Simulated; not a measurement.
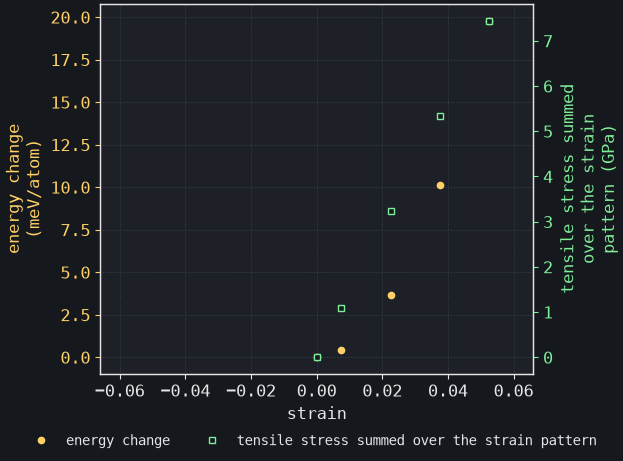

The figure shows the energy change and tensile stress summed over the strain pattern against strain for W, space group Im-3m (No. 229).

Structure:
```yaml
crystal:
  lattice:
    - [-1.59730, 1.59730, 1.59730]
    - [1.59730, -1.59730, 1.59730]
    - [1.59730, 1.59730, -1.59730]
  atoms:
    - { symbol: W, position: [0.00000, 0.00000, 0.00000] }
```

Computed with an electronic-structure code: homogeneous strain of a crystal along one Voigt pattern with engineering shear, fractional coordinates fixed, by plane-wave density functional theory with PAW datasets, free energies less that of the undisturbed cell; scalar-relativistic. Level: PBE, no spin polarisation.

wave cutoff 420 eV; k mesh 20×20×20; occupations Gaussian; smearing width 0.15 eV; k shift (0, 0, 0) (mesh steps); start as given; strain pattern (0, 0, 0, 0, 1, 0) (xx yy zz yz xz xy with engineering shear).

The points at strain −0.045, −0.015, 0.03 and 0.06 follow from computed ones by symmetry.

The points at strain −0.0600, −0.0450, −0.0300, −0.0150, 0.0150, 0.0300, 0.0450 and 0.0600 are left out of the plot. What values does the calculation give there?

| strain | energy change (meV/atom) | tensile stress summed over the strain pattern (GPa) |
| --- | --- | --- |
| −0.0600 | 25.84 | −8.5 |
| −0.0450 | 14.57 | −6.4 |
| −0.0300 | 6.51 | −4.3 |
| −0.0150 | 1.64 | −2.2 |
| 0.0150 | 1.64 | 2.2 |
| 0.0300 | 6.51 | 4.3 |
| 0.0450 | 14.57 | 6.4 |
| 0.0600 | 25.84 | 8.5 |

Keep in mind: reference crystal is not relaxed.

Time and hardware: 9 of the runs behind this (PBE single point) took 2.6 to 18 s of wall time each (median 12 s), on one thread of Arm Neoverse V1 or Arm Neoverse V2. Launch command: `dft run input.yaml --threads 1 --pin off --max-ram 2560MiB --backend cpu --events-out ev --progress --plain --runs-dir out`. The hosts were shared, so the times are rough. The program was a development build.
